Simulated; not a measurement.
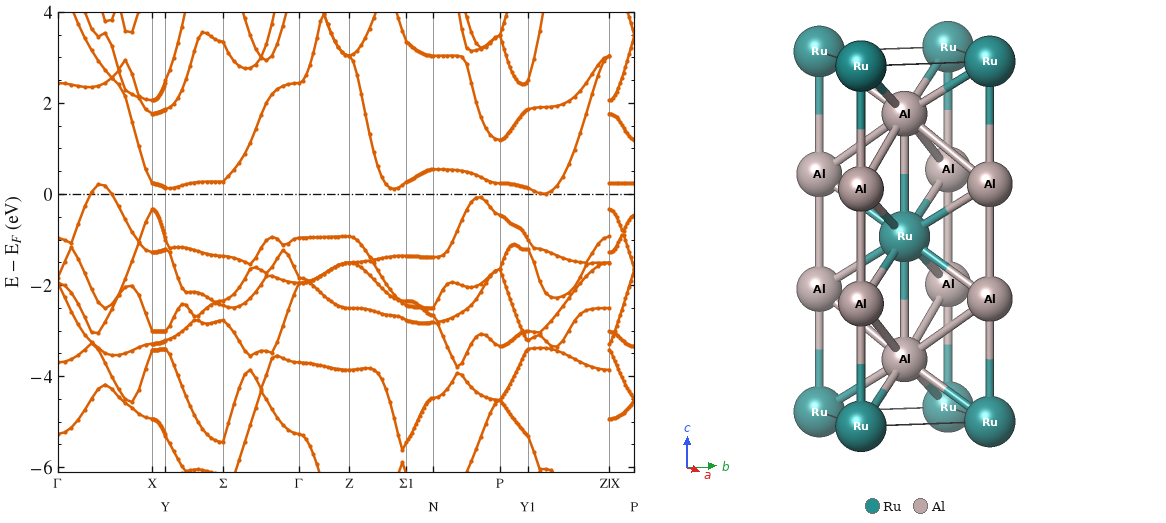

Band structure of RuAl₂, space group I4/mmm, 3 atoms in the primitive cell (a = 3.152 Å, c = 8.444 Å (tetragonal axes)), beside the structure. PBEsol, built-in PAW, no spin polarisation, no spin-orbit coupling, 10×10×10 k mesh, 420 eV cutoff, Fermi-Dirac smearing of 0.05 eV. Energies are counted from the Fermi level.

A metal: bands cross the Fermi level along this path. At P the nearest levels lie 0.46 eV below and 0.23 eV above the Fermi level.

The PAW data sets were made with another functional. The k mesh is thin for a metal, so its Fermi level is uncertain. The cell is under a strain of +1 % (biaxial). The cell is at −4 GPa in this functional. The cell comes from a database of computed structures, and whether it is the stable form of this composition wasn't checked. Bands are joined in order of energy, so crossings between the computed points show as kinks or gaps. In reduced coordinates of the cell that was run, X is (−0.5, 0.5, 0), Y is (−0.5, 0.5, −0.07), Σ is (−0.285, 0.285, −0.285), Z is (0.5, 0.5, −0.5), Σ1 is (0.285, 0.715, −0.715), N is (0, 0.5, −0.5), P is (−0.25, 0.75, −0.25) and Y1 is (0.07, 0.93, −0.5).

The PBEsol band structure behind this (3 atoms in its input) needed 9.4 s of wall time on 2 threads of AMD EPYC (Zen 3), with a peak memory of 0.38 GiB. Launch command: `dft run input.yaml --threads 2 --pin off --max-ram 5632MiB --backend cpu --events-out ev --progress --plain --runs-dir out`. The host was shared with other jobs. The program was a development build.
